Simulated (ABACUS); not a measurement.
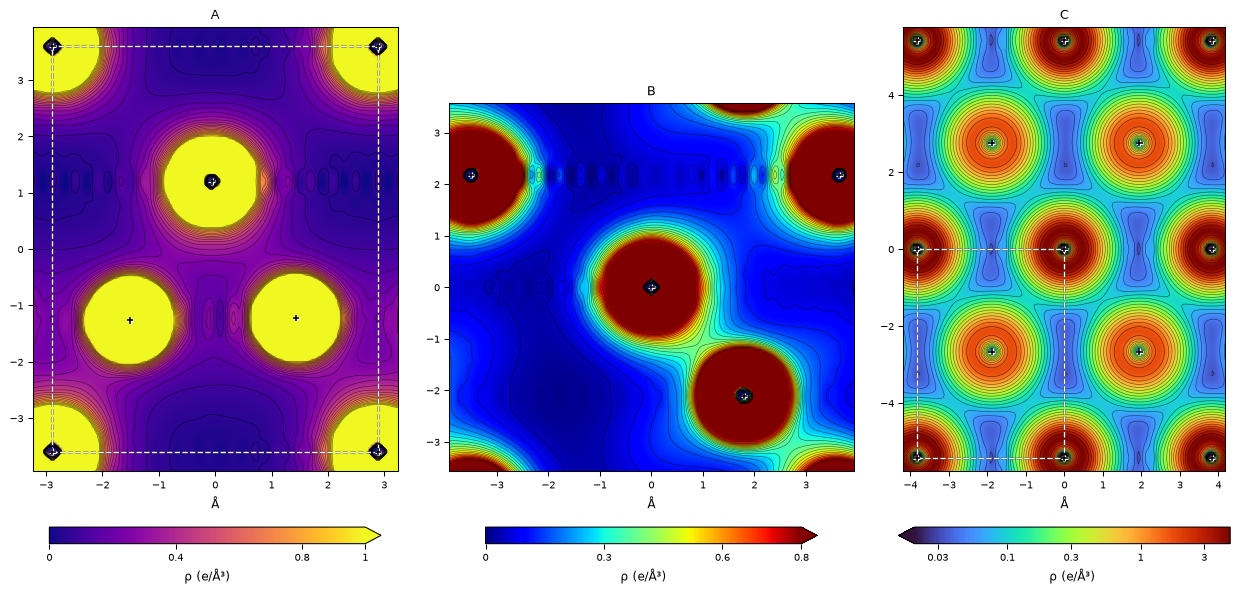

The valence pseudo-density of 3 systems, each on a plane through atoms (crosses mark nuclei in the plane).

Computed with Kohn-Sham DFT of a periodic cell, PBE, PseudoDojo NC SR 0.4.1 PBE standard in ABACUS 3.10.1.

System 1: TlCl, the (011) plane of the standardised cell. Space group P1; changed on purpose from its base cell (atoms moved at random by about 0.05 A).

System 2: NbTe2, the (110) plane of the conventional cell. Space group P1; a structure from a database of computed crystals, not necessarily the ambient phase; changed on purpose from its base cell (atoms moved at random by about 0.05 A); not relaxed (largest force 0.5 eV/Å).

System 3: MnSb, the (110) plane of the conventional cell. Space group P1; changed on purpose from its base cell (atoms moved at random by about 0.05 A); not relaxed (largest force 0.6 eV/Å); spin-polarised.

```xyz
4
Lattice="4.1500 0.0000 0.0000 -2.0750 3.5940 0.0000 0.0000 0.0000 5.7800" Properties=species:S:1:pos:R:3 pbc="T T T"
Sb    2.0727    1.1765    4.3770
Sb    0.0299    2.4259    1.4240
Mn    2.0485    3.5857    2.9220
Mn    2.0057    3.5934    5.7528
```

> Which map belongs to which system?

Panel A is system 3, MnSb: the plane holds Sb and Mn. Mn–Sb (2.70 Å): the density is about 0.35 e/Å³ at the midpoint. Panel B is system 2, NbTe2: the plane holds Te and Nb. Nb–Te (2.77 Å): ρ at the midpoint is about 0.41 e/Å³. Panel C is system 1, TlCl: the plane holds Tl and Cl. Tl–Cl (3.27 Å): ρ is about 0.11 e/Å³ halfway.

Cost: 3 timed runs behind this (PBE single point; inputs of 2 to 4 atoms) needed 26 s to 8.6 min of wall time each, on 4 MPI ranks of various AMD EPYC and Intel Xeon processors. Launch command: `OMP_NUM_THREADS=1 mpirun -np 4 abacus > log`. The hosts were shared with other jobs, which can slow a run.
